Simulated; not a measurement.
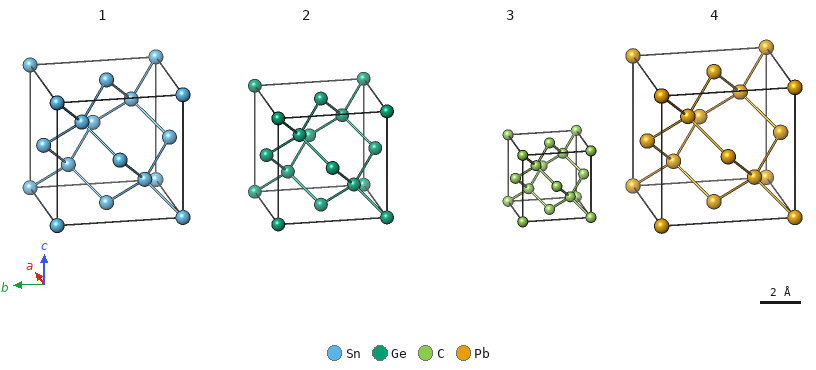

One structure type (space group Fd-3m for the parent) with different elements on its sites, each relaxed in cell and atoms to zero pressure (within 0.1 GPa). Style: ball-and-stick. Shown: the conventional cell (4 times the calculation's cell), from a free direction. Lengths and directions refer to the drawn axes.

Computed with DFT r2SCAN, scalar-relativistic, plane waves, PAW. (plane-wave cutoff 500 eV; k-point mesh 12 × 12 × 12; occupations gaussian; no spin polarisation) Smearing widths differ between the runs.

Give the formulas, and rank the crystals by volume per atom, smallest first.

Answer. 3 = C (5.6 Å³), 2 = Ge (22.8 Å³), 1 = Sn (35.4 Å³), 4 = Pb (42.1 Å³).

Run times: 4 of the runs behind this (r2SCAN cell relaxation; inputs of 2 atoms) took 1.7 to 38 s of wall time each, on one thread of AMD EPYC 9R45 (Zen 5) or Arm Neoverse V2. The hosts were shared, so the times are rough. The program was a development build.
